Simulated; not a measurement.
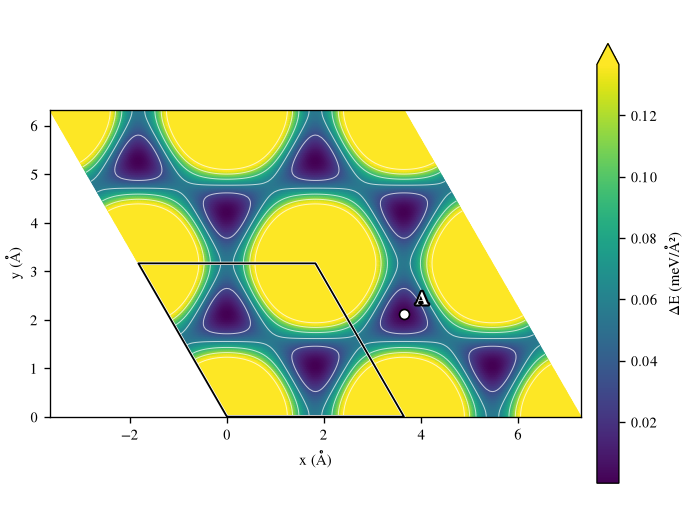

A bilayer of two ZrS₂ sheets (1T type), the upper one turned by 180 degrees about the normal (6 atoms in the cell). The upper layer of a bilayer is slid over the lower one; relaxed at each slide: nothing; the origin of the map has S4 above S3; the distance between the facing planes is held at 3.84 Å. Places are given modulo a cell vector. The map is drawn in real space over the plane of the slide. Grid: 6 × 6 points; 7 points were computed and 29 follow by symmetry. Energies are in meV/Å², from the lowest grid point. At a held distance the lowest stacking need not be the one that binds best once the distance relaxes. Theory: DFT PBE+D3(BJ), scalar-relativistic, plane waves, PAW. Settings: cutoff 420 eV, k-mesh 9×9×1, gaussian smearing 0.05 eV, no spin polarisation.

The picture shows a smooth colour map with a few white contour lines, the outline of one cell of the 2 × 2 shown, one colour for all values above the top of the scale, the point A. Between grid points the surface is interpolated.

Find the lowest pass out of the well at A.

The easiest path leads from the well at (2/6, 4/6) of the cell vectors to a well of about the same depth at (4/6, 2/6) of the cell vectors. Its highest point lies about 0.055 meV/Å² above the bottom of the first well on the interpolated surface, at (0/6, 3/6) of the cell vectors. This is the barrier on the constrained surface; relaxing the other coordinates would change it.

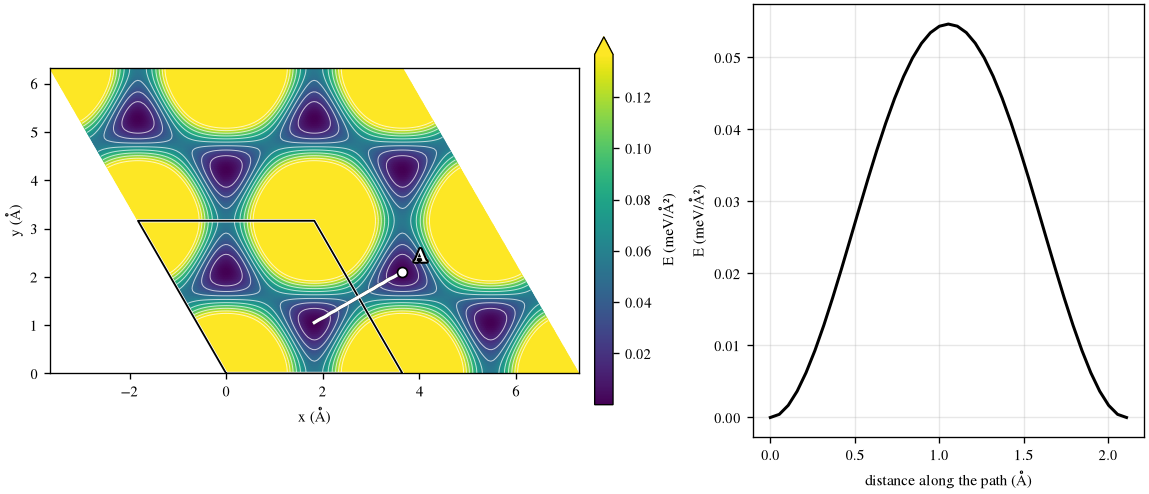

Drawn: a smooth colour map with a few white contour lines, a line along the lowest path, the outline of one cell of the 2 × 2 shown, one colour for all values above the top of the scale, the energy along the path at the right. Between grid points the surface is interpolated.

PAW datasets: the set soft_1.

The run behind this (6 atoms in its input) took 2.1 min (wall time) on one thread of Intel Xeon Platinum 8488C (Sapphire Rapids). The command was `dft run input.yaml --threads 1 --pin off --max-ram 3072MiB --backend cpu --events-out ev --progress --plain --runs-dir out`. The host was shared, and the program was a development build.
